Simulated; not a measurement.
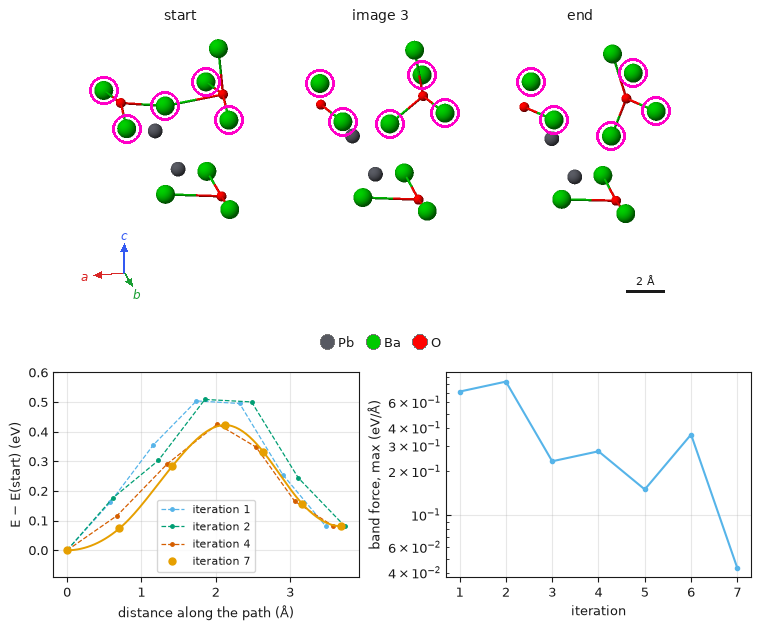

NEB run on a defect cell of composition Ba₅Pb₂O₂ with a Ba vacancy (9 atoms in the cell). Images are numbered from 0 (start) to 6 (end). The plot follows the band through its iterations. Style: ball-and-stick. Shown: the atoms within 5.2 Å of the middle of the path, from a free direction. The atoms that move most are ringed. Bonds to atoms that aren't drawn are left out.

Theory: DFT, PAW plane waves, PBE. Run with plane-wave cutoff 420 eV; k-point mesh 3 × 3 × 2; Gaussian smearing 0.1 eV; 5 movable images; climbing image; force threshold 0.05 eV/Å; iteration limit 40.

**How did the profile develop, and is the result final?**

The run is converged, with reservations. The band converged in 7 iterations. The largest component of the band force went from 0.71 to 0.043 eV/Å. The climbing image converged on the top of the path. Its curvatures weren't checked. The first iteration put the highest image at 0.50 eV. Forward barrier 0.42 eV, backward barrier 0.34 eV, with image 3 at the top; the reaction energy is +0.08 eV.

Limits of the set-up: the k-point mesh is coarse for a cell with partly filled bands; the periodic images lie only 5.6 Å apart, so the values are limited by the cell's size.

Run time: the run behind this (9 atoms in its input) took 3.9 min of wall time on 4 threads of Intel Xeon 6975P-C (Granite Rapids), with a peak memory of 1.7 GiB. Launch command: `dft run input.yaml --threads 4 --pin off --max-ram 8192MiB --backend cpu --events-out ev --progress --plain --runs-dir out`. The host was shared, and the program was a development build.
